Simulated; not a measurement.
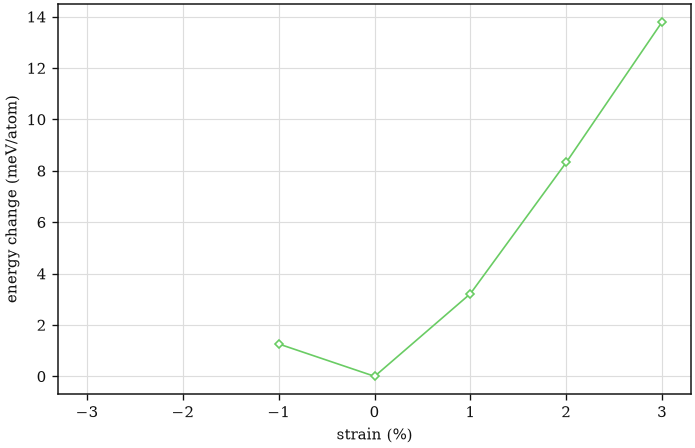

Plotted: energy change against strain for TiRh, space group P4/mmm (No. 123).

Cell as given: a = 2.926 Å, b = 2.926 Å, c = 3.370 Å, α = 90.00°, β = 90.00°, γ = 90.00°; 2 atoms.

Calculation: energy, stress and cell of a relaxed crystal along a series of strains, atoms and what the cell freedom names relaxed within the symmetry; plane waves with PAW datasets, Γ-centred k mesh; energies extrapolated to zero smearing. Level: PBEsol, no spin polarisation.

- wave cutoff: 420 eV
- k mesh: 18×18×16
- occupations: Gaussian
- smearing width: 0.1 eV
- strain kind: biaxial in the ab plane
- cell freedom: length and tilt of c free

The points at strain −3 % and −2 % are left out of the plot. What values does the calculation give there?

| strain (%) | energy change (meV/atom) |
| --- | --- |
| −3 | 19.81 |
| −2 | 7.59 |

Note: given cell holds a small stress on this mesh.

Wall-clock times with 2 atoms in the input: PBEsol single point, 8.8 s; PBEsol cell relaxation (6 runs), 44 to 58 s each. They ran on one thread of Arm Neoverse V2. The times give a sense of scale, and aren't a controlled comparison. The hosts were shared with other jobs. The program was a development build.
